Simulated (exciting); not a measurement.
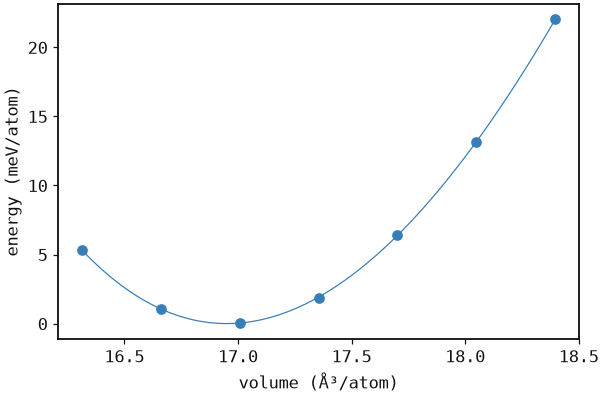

The plot gives the computed energy against volume for MgSi, space group P4/mmm (No. 123).

Cell as given: a = 2.908 Å, b = 2.908 Å, c = 4.103 Å, α = 90.00°, β = 90.00°, γ = 90.00°; 2 atoms.

Calculation (exciting sodium): all-electron LAPW DFT, no spin polarisation; energies at scaled volumes of the given cell, shape and fractions fixed, counted from the fit's minimum, third-order Birch-Murnaghan fit. Level: PBEsol.

k mesh 9×9×7; occupations Fermi–Dirac; smearing width 0.05 eV; potentials all electron LAPW+lo, shipped species files; program settings rgkmax 7.5.

How stiff is the solid, and where is its volume at rest?

A third-order Birch–Murnaghan fit gives V0 = 16.95 Å³/atom, B0 = 66.4 GPa and B′ = 4.5.

Note: the atomic fractions, and in a volume scan the shape, are frozen while scaling, which makes layered, chain and framework solids too stiff.

The computed values:

```json
{"volume (Å³/atom)": "16.31", "energy (meV/atom)": "5.30"}
{"volume (Å³/atom)": "16.66", "energy (meV/atom)": "1.08"}
{"volume (Å³/atom)": "17.01", "energy (meV/atom)": "0.04"}
{"volume (Å³/atom)": "17.35", "energy (meV/atom)": "1.89"}
{"volume (Å³/atom)": "17.70", "energy (meV/atom)": "6.41"}
{"volume (Å³/atom)": "18.05", "energy (meV/atom)": "13.18"}
{"volume (Å³/atom)": "18.40", "energy (meV/atom)": "22.02"}
```

Time and hardware: 7 of the runs behind this (PBEsol equation of state; inputs of 2 atoms) took 66 s to 1.8 min of wall time each (median 72 s), on one thread of Arm Neoverse V1. Launch command: `OMP_NUM_THREADS=1 exciting_smp`. The hosts were shared with other jobs.
